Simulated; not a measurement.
System: LaN, space group P4/nmm (No. 129).

The given structure:
```xyz
4
Lattice="4.4585 0.0000 0.0000 0.0000 4.4585 0.0000 0.0000 0.0000 3.7561" Properties=species:S:1:pos:R:3 pbc="T T T"
La    0.0000    2.2292    2.7739
La    2.2292    0.0000    0.9822
N     0.0000    0.0000    0.0000
N     2.2292    2.2292    0.0000
```

Method: Born effective charges by linear response at the zone centre, in units of the proton charge, Cartesian axes of the given cell; plane-wave DFT, no spin polarisation. Level: PBE.

```csv
setting,value
k mesh,6×6×6
occupations,fixed
potentials,built-in PAW
wave cutoff,420 eV
density cutoff,1680 eV
program settings,"xc grid level 2, xc grid task dfpt_response"
```

Predict the mean Born effective charge of each atom. The cases: La 1; La 2; N 1; N 2.

All are equal in size, 4.02 e, and the charges add up to 0.00 e. La 1, La 2, N 1 and N 2 are equally anisotropic; for La 1: its diagonal components run from 2.57 to 4.74 e. The Born charge xx, in e, is 4.737 for La 1, 4.737 for La 2, −4.737 for N 1 and −4.737 for N 2. The Born charge zz, in e, is 2.574 for La 1, 2.574 for La 2, −2.574 for N 1 and −2.574 for N 2.

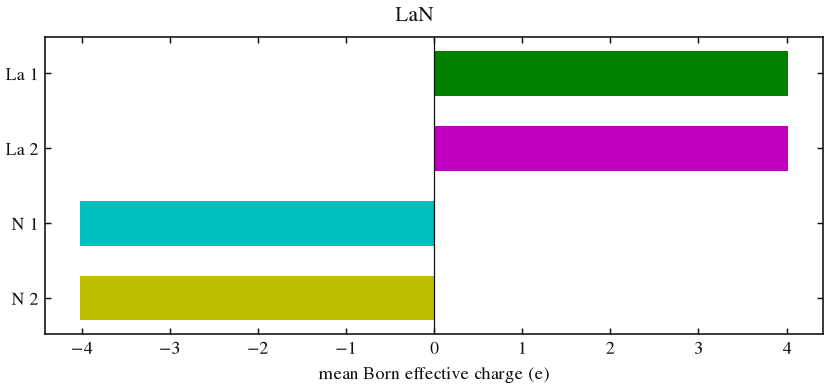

Note: spin-orbit coupling left out, heavy elements.

Timing: a run of the PBE phonon calculation behind this took 1.9 min on one thread of Intel Xeon at 2.3 GHz, with a peak memory of 0.97 GiB. The command was `dft run input.yaml --threads 1 --pin off --max-ram 3584MiB --backend cpu --events-out ev --progress --plain --runs-dir out`. The host was shared, so the time is rough. The program was a development build.
